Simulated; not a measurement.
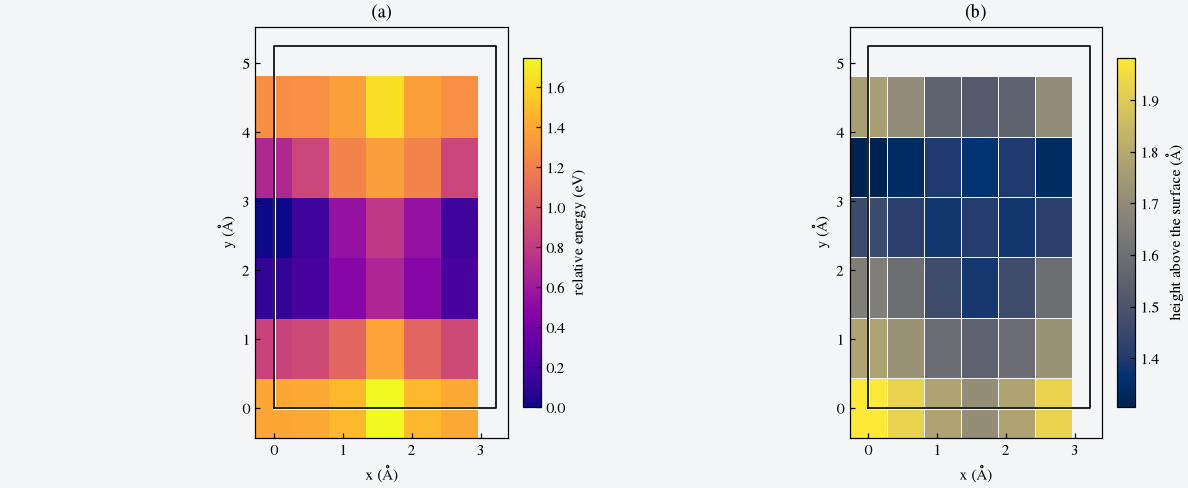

F on a GaN(100) slab cut from the P6_3mc phase, its upper half relaxed before the scan (16 atoms of substrate and one adsorbate in a 2 × 1 cell). 
- F is moved over the surface cell; relaxed at each place: the height of the adsorbate's atoms; substrate rigid; the origin of the map has the adsorbate above N15.
- Places are given modulo a cell vector. The map is drawn in real space over the plane of the surface.
- The scan uses a 6 × 6 grid; 24 points were computed and 12 follow by symmetry.
- Places are given in fractions of the 1 × 1 surface cell.
- All energies are given in eV relative to the lowest grid point.
- Theory: DFT PBE, scalar-relativistic, plane waves, PAW. Settings: cutoff 420 eV, k-mesh 4×5×1, gaussian smearing 0.05 eV, spin-polarised.

Panel (a) is the energy; panel (b) is the computed height above the surface, in Å.

In the figure: one coloured cell a grid point, the outline of one cell of the plane.

How does the height above the surface vary over the map, and what is it at the lowest grid point?

It runs from 1.31 Å at (0/6, 4/6) of the cell vectors [nearest 1 N at 2.18 Å] to 1.98 Å at the top site over a surface N atom, (0/6, 0/6) of the cell vectors. At the lowest grid point, (0/6, 3/6) of the cell vectors [nearest 1 Ga at 1.85 Å], it is 1.46 Å.

PAW datasets: the set soft_1.

Timing: the run behind this (17 atoms in its input) needed 72 min of wall time on 4 threads of Intel Xeon Platinum 8259CL (Skylake/Cascade Lake). The command was `dft run input.yaml --threads 4 --pin off --max-ram 12288MiB --backend cpu --events-out ev --progress --plain --runs-dir out`. The host was shared, and the program was a development build.
